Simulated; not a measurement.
# Two runs on C

System: C (slab, 16 atoms in the cell).
Method of run A: DFT r2SCAN, scalar-relativistic, plane waves, PAW, no spin polarisation.

The structure derives from an entry of the Crystallography Open Database. Text and figures count atoms from 1; the logs count them from 0 in places.

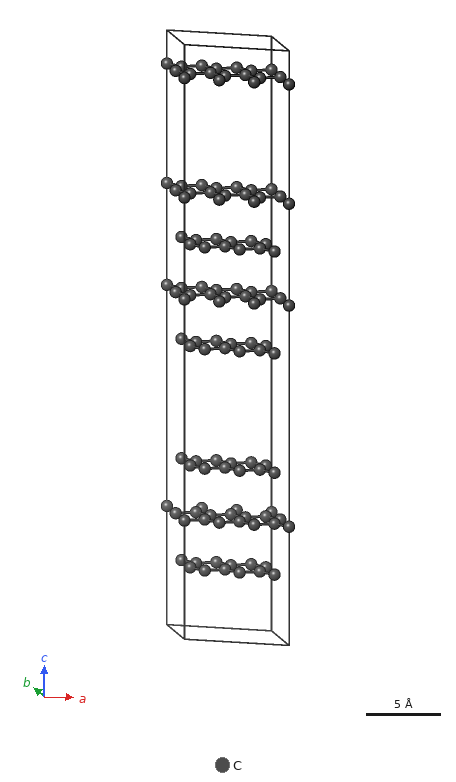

**Figure 1.** The input geometry (ball-and-stick view of the 3 × 2 repeat of the cell, with the vacuum cut short, seen slightly off an axis). An atom can appear more than once, as a periodic image. Near neighbours in the periodic cell (some may lie outside the picture): C has 3 C at 1.42 Å.

The input, run A:
```yaml
crystal:
  lattice:
    - [2.4558472513, 0.0, 0.0]
    - [-1.2279236257, 2.1268261075, 0.0]
    - [0.0, 0.0, 49.1424379057]
  atoms:
    - { symbol: C, position: [0.6666666667, 0.3333333333, 0.152617581] }
    - { symbol: C, position: [0.3333333333, 0.6666666667, 0.1526191323] }
    - { symbol: C, position: [0.6666666667, 0.3333333333, 0.2244316482] }
    - { symbol: C, position: [0.0, 0.0, 0.224430097] }
    - { symbol: C, position: [0.3333333333, 0.6666666667, 0.2960342595] }
    - { symbol: C, position: [0.6666666667, 0.3333333333, 0.2960306978] }
    - { symbol: C, position: [0.6666666667, 0.3333333333, 0.4641969135] }
    - { symbol: C, position: [0.3333333333, 0.6666666667, 0.4642004752] }
    - { symbol: C, position: [0.3333333333, 0.6666666667, 0.5357995248] }
    - { symbol: C, position: [0.0, 0.0, 0.5358010761] }
    - { symbol: C, position: [0.6666666667, 0.3333333333, 0.6076120407] }
    - { symbol: C, position: [0.3333333333, 0.6666666667, 0.607613592] }
    - { symbol: C, position: [0.0, 0.0, 0.6792162033] }
    - { symbol: C, position: [0.3333333333, 0.6666666667, 0.6792126416] }
    - { symbol: C, position: [0.3333333333, 0.6666666667, 0.8473788572] }
    - { symbol: C, position: [0.0, 0.0, 0.847382419] }
basis:
  ecutwfc: 500
kpoints:
  mp_grid: { grid: [15, 15, 3] }
hamiltonian:
  xc: r2scan
scf:
  occupations: { method: gaussian, width: 0.1 }
output:
  forces: true
  stress: true
  eigenvalues: true
efield:
  axis: 3
  dipole_correction: true
  ramp_width: 0.04
```

Launched with:
```bash
dft run input.yaml --threads 2 --pin off --max-ram 5120MiB --backend cpu --events-out ev --progress --plain --runs-dir out
```

Hardware: 2 threads of Arm Neoverse V1, 24 GiB of memory available, shared host.

Output, shortened to warnings, some set-up lines, iterations and results (run A):
```
Basis set: ecut = 500 eV, 6617 PW (Γ), exchange–correlation on 72×72×1440 points (64 copies of the dense FFT grid, shifted against one another)
Symmetry: 6 space group operations
k-points: 73 of 675 (time reversal used)
Initial density: superposition of atomic densities (neutral atoms: chi_scale 0, normalization atom), corrected by the library's trained network
[...]
SCF iter   1: F=—  HF=-4026.261737 eV  |F-HF|=—  |Δ(HF+E_count)|=         —  Δρ=5.86e-3  dr2=4.65e-2  dr2_τ=3.31e0  ethr=1.77e-3  p=-0.000 e·Å  D=-1.68e-4 V/Å  ΔV_dip=0.01 eV …
SCF iter   2: F=—  HF=-4026.577233 eV  |F-HF|=—  |Δ(HF+E_count)|=   3.15e-1  Δρ=1.12e-3  dr2=5.05e-3  dr2_τ=1.57e-4  ethr=7.26e-5  p=0.000 e·Å  D=1.73e-4 V/Å  ΔV_dip=-0.01 eV …
SCF iter   3: F=—  HF=-4026.577490 eV  |F-HF|=—  |Δ(HF+E_count)|=   2.57e-4  Δρ=6.21e-4  dr2=2.74e-3  dr2_τ=8.63e-5  ethr=7.88e-6  p=0.002 e·Å  D=1.09e-3 V/Å  ΔV_dip=-0.05 eV …
SCF iter   4: F=—  HF=-4026.576796 eV  |F-HF|=—  |Δ(HF+E_count)|=   6.94e-4  Δρ=1.17e-4  dr2=8.50e-5  dr2_τ=5.99e-6  ethr=4.28e-6  p=0.001 e·Å  D=5.42e-4 V/Å  ΔV_dip=-0.03 eV …
SCF iter   5: F=—  HF=-4026.576829 eV  |F-HF|=—  |Δ(HF+E_count)|=   3.23e-5  Δρ=5.15e-5  dr2=1.27e-5  dr2_τ=3.17e-7  ethr=1.33e-7  p=0.001 e·Å  D=4.05e-4 V/Å  ΔV_dip=-0.02 eV …
SCF iter   6: F=—  HF=-4026.576826 eV  |F-HF|=—  |Δ(HF+E_count)|=   2.40e-6  Δρ=8.81e-6  dr2=4.59e-7  dr2_τ=2.10e-8  ethr=1.98e-8  p=0.001 e·Å  D=4.37e-4 V/Å  ΔV_dip=-0.02 eV …
SCF iter   7: F=-4026.576826 eV  HF=-4026.576826 eV  |F-HF|=4.71e-8  |Δ(HF+E_count)|=   2.96e-8  Δρ=4.08e-6  dr2=3.53e-8  dr2_τ=3.62e-9  ethr=1.56e-10  p=0.001 e·Å  D=4.36e-4 …
SCF 1 converged in 7 iterations: F = -4026.576826 eV  dr2 = 3.53e-8
SCF converged after 7 iterations
Free energy (F): -4026.576826 eV
Harris-Foulkes:  -4026.576826 eV  (|F-HF|=4.71e-8)
Internal energy: -4026.571758 eV  (E = F + TS)
E sigma→0 (E₀):  -4026.574292 eV
Entropy (-TS):   -0.005069 eV (-0.317 meV/atom)
Fermi energy:    1.913040 eV
Dipole field:    D = 0.000495 V/Å  (p = 0.000702 e·Å, saw-weighted, corrected)
Work function:   Φ+ = 4.2547 eV   Φ− = 4.2790 eV
Levels:          The Fermi level and band energies are counted from a zero that moves with the ramp; work functions are not
--- Per-component energies (eV) ---
  E_band       = -503.178672
  E_kinetic    = 1453.915150
  E_local      = -40060.135028  (includes V_loc(G=0)·N_el)
  E_nonlocal   = 431.199283
  E_hartree    = 19383.755442
  E_xc         = -755.224132
  E_vxc        = -1046.511051  (∫ρ·V_xc dr)
  E_paw        = -1614.076796  (= ΣΔE_a)
  E_vpaw       = -108.078637  (= ΣTr[D̂ρ^β])
  E_aug_tail   = 0.000085  (compensation charges beyond the density's cutoff)
  E_vtau       = 58.898989  (kinetic-family band-sum trace: ∫τ·v_τ [+ j·A + Jᵃ·Aᵃ] dr)
  E_efield     = 0.000000  (sawtooth field / dipole correction)
  E_vefield    = 0.037517  (∫n·V_field dr)
  E_ewald      = 17134.390619
  E_core_change = -0.396380  (= ΣΔE_core)
  E_smearing   = -0.005069  (= −TS)
  E_closure    = -0.000000  (closes the sum)
  Σ components = -4026.576826   (vs F -4026.576826, Δ=0.00e0)
--- Forces (eV/Å), atoms counted from 1 ---
  atom   1  C      0.00000000     0.00000000     0.00515564
  atom   2  C      0.00000000    -0.00000000    -0.00288312
  atom   3  C      0.00000000    -0.00000000    -0.00214689
  atom   4  C      0.00000000     0.00000000     0.00019005
  atom   5  C      0.00000000    -0.00000000    -0.00037281
  atom   6  C     -0.00000000     0.00000000     0.00008135
  atom   7  C      0.00000000     0.00000000     0.00007407
  atom   8  C     -0.00000000    -0.00000000     0.00158382
  atom   9  C      0.00000000     0.00000000    -0.00183048
  atom  10  C      0.00000000    -0.00000000     0.00035496
  atom  11  C     -0.00000000     0.00000000    -0.00035275
  atom  12  C      0.00000000    -0.00000000     0.00182320
  atom  13  C      0.00000000    -0.00000000    -0.00008173
  atom  14  C      0.00000000     0.00000000    -0.00160227
  atom  15  C      0.00000000     0.00000000     0.00305961
  atom  16  C      0.00000000    -0.00000000    -0.00309080
  max |Σ_I F_I| component: 3.81e-5 eV/Å
--- Stress (GPa, compression-positive) ---
        0.019341       0.000000       0.000000
        0.000000       0.019341      -0.000000
        0.000000       0.000000      -0.012891
  P = ⅓ Tr σ = 0.0086 GPa (0.086 kbar)
```

Run B used a changed input.

The two runs side by side:

| quantity | run A | run B |
| --- | --- | --- |
| outcome | converged | converged |
| free energy per atom (eV) | −251.6611 | −251.6622 |
| gap on the mesh (eV) | 0.00 | 0.53 |
| work function (eV) | 4.25 | 4.26 |
| largest force (eV/Å) | 0.005 | 0.004 |
| SCF iterations | 7 | 7 |
| irreducible k-points | 73 | 52 |
| plane waves at Γ | 6617 | 6617 |
| wall time (shared host) | 2.2 min | 93 s |

What was changed in the input?

The change (lines with − go, lines with + come):
```diff
-  mp_grid: { grid: [15, 15, 3] }
+  mp_grid: { grid: [22, 22, 1] }
```

The free energy of run B is 1.1 meV per atom lower, which measures how much it depends on this numerical setting. A gap of 0.53 eV opens on the mesh, where run A has none. Between meshes this is a matter of sampling: the true gap is no larger than the smaller value. The number of SCF iterations is the same. The irreducible k-points go from 73 to 52.

Output, shortened to warnings, some set-up lines, iterations and results (run B):
```
Basis set: ecut = 500 eV, 6617 PW (Γ), exchange–correlation on 72×72×1440 points (64 copies of the dense FFT grid, shifted against one another)
Symmetry: 6 space group operations
k-points: 52 of 484 (time reversal used)
Initial density: superposition of atomic densities (neutral atoms: chi_scale 0, normalization atom), corrected by the library's trained network
[...]
SCF iter   1: F=—  HF=-4026.279090 eV  |F-HF|=—  |Δ(HF+E_count)|=         —  Δρ=5.84e-3  dr2=2.63e-2  dr2_τ=3.31e0  ethr=1.77e-3  p=-0.000 e·Å  D=-1.68e-4 V/Å  ΔV_dip=0.01 eV …
SCF iter   2: F=—  HF=-4026.590299 eV  |F-HF|=—  |Δ(HF+E_count)|=   3.11e-1  Δρ=3.92e-3  dr2=1.16e-2  dr2_τ=5.35e-4  ethr=4.11e-5  p=0.000 e·Å  D=4.72e-5 V/Å  ΔV_dip=-0.00 eV …
SCF iter   3: F=—  HF=-4026.594868 eV  |F-HF|=—  |Δ(HF+E_count)|=   4.57e-3  Δρ=1.26e-3  dr2=1.86e-3  dr2_τ=2.86e-4  ethr=1.81e-5  p=-0.000 e·Å  D=-1.92e-4 V/Å  ΔV_dip=0.01 …
SCF iter   4: F=—  HF=-4026.594826 eV  |F-HF|=—  |Δ(HF+E_count)|=   4.20e-5  Δρ=3.96e-4  dr2=1.83e-4  dr2_τ=9.63e-6  ethr=2.91e-6  p=-0.000 e·Å  D=-2.51e-5 V/Å  ΔV_dip=0.00 …
SCF iter   5: F=—  HF=-4026.594823 eV  |F-HF|=—  |Δ(HF+E_count)|=   3.29e-6  Δρ=5.52e-5  dr2=6.05e-6  dr2_τ=9.11e-7  ethr=2.87e-7  p=-0.000 e·Å  D=-1.40e-5 V/Å  ΔV_dip=0.00 …
SCF iter   6: F=—  HF=-4026.594864 eV  |F-HF|=—  |Δ(HF+E_count)|=   4.17e-5  Δρ=1.57e-5  dr2=3.88e-7  dr2_τ=5.86e-8  ethr=9.45e-9  p=-0.000 e·Å  D=-4.30e-7 V/Å  ΔV_dip=0.00 …
SCF iter   7: F=-4026.594865 eV  HF=-4026.594865 eV  |F-HF|=4.39e-8  |Δ(HF+E_count)|=   2.96e-7  Δρ=4.81e-6  dr2=5.58e-8  dr2_τ=8.03e-9  ethr=1.56e-10  p=-0.000 e·Å  …
SCF 1 converged in 7 iterations: F = -4026.594865 eV  dr2 = 5.58e-8
SCF converged after 7 iterations
Free energy (F): -4026.594865 eV
Harris-Foulkes:  -4026.594865 eV  (|F-HF|=4.39e-8)
Internal energy: -4026.594863 eV  (E = F + TS)
E sigma→0 (E₀):  -4026.594864 eV
Entropy (-TS):   -0.000002 eV (-0.000 meV/atom)
Fermi energy:    1.930852 eV
Dipole field:    D = -0.000003 V/Å  (p = -0.000004 e·Å, saw-weighted, corrected)
Work function:   Φ+ = 4.2598 eV   Φ− = 4.2596 eV
Levels:          The Fermi level and band energies are counted from a zero that moves with the ramp; work functions are not
--- Per-component energies (eV) ---
  E_band       = -503.525292
  E_kinetic    = 1453.909146
  E_local      = -40059.848580  (includes V_loc(G=0)·N_el)
  E_nonlocal   = 431.196431
  E_hartree    = 19383.461244
  E_xc         = -755.230736
  E_vxc        = -1046.519785  (∫ρ·V_xc dr)
  E_paw        = -1614.076692  (= ΣΔE_a)
  E_vpaw       = -108.078371  (= ΣTr[D̂ρ^β])
  E_aug_tail   = 0.000085  (compensation charges beyond the density's cutoff)
  E_vtau       = 58.899272  (kinetic-family band-sum trace: ∫τ·v_τ [+ j·A + Jᵃ·Aᵃ] dr)
  E_efield     = 0.000000  (sawtooth field / dipole correction)
  E_vefield    = -0.000201  (∫n·V_field dr)
  E_ewald      = 17134.390619
  E_core_change = -0.396380  (= ΣΔE_core)
  E_smearing   = -0.000002  (= −TS)
  E_closure    = -0.000000  (closes the sum)
  Σ components = -4026.594865   (vs F -4026.594865, Δ=0.00e0)
--- Forces (eV/Å), atoms counted from 1 ---
  atom   1  C      0.00000000     0.00000000     0.00143923
  atom   2  C     -0.00000000    -0.00000000    -0.00243751
  atom   3  C      0.00000000    -0.00000000    -0.00228573
  atom   4  C      0.00000000     0.00000000     0.00021185
  atom   5  C      0.00000000    -0.00000000    -0.00084132
  atom   6  C      0.00000000     0.00000000     0.00392896
  atom   7  C     -0.00000000     0.00000000     0.00083671
  atom   8  C      0.00000000    -0.00000000    -0.00393203
  atom   9  C      0.00000000     0.00000000     0.00224836
  atom  10  C      0.00000000    -0.00000000    -0.00018675
  atom  11  C     -0.00000000     0.00000000     0.00018029
  atom  12  C      0.00000000    -0.00000000    -0.00225570
  atom  13  C      0.00000000    -0.00000000    -0.00083191
  atom  14  C      0.00000000     0.00000000     0.00393209
  atom  15  C      0.00000000     0.00000000     0.00307096
  atom  16  C      0.00000000    -0.00000000    -0.00308429
  max |Σ_I F_I| component: 6.79e-6 eV/Å
--- Stress (GPa, compression-positive) ---
       -0.010330      -0.000000       0.000000
       -0.000000      -0.010330      -0.000000
        0.000000      -0.000000       0.024572
  P = ⅓ Tr σ = 0.0013 GPa (0.013 kbar)
```
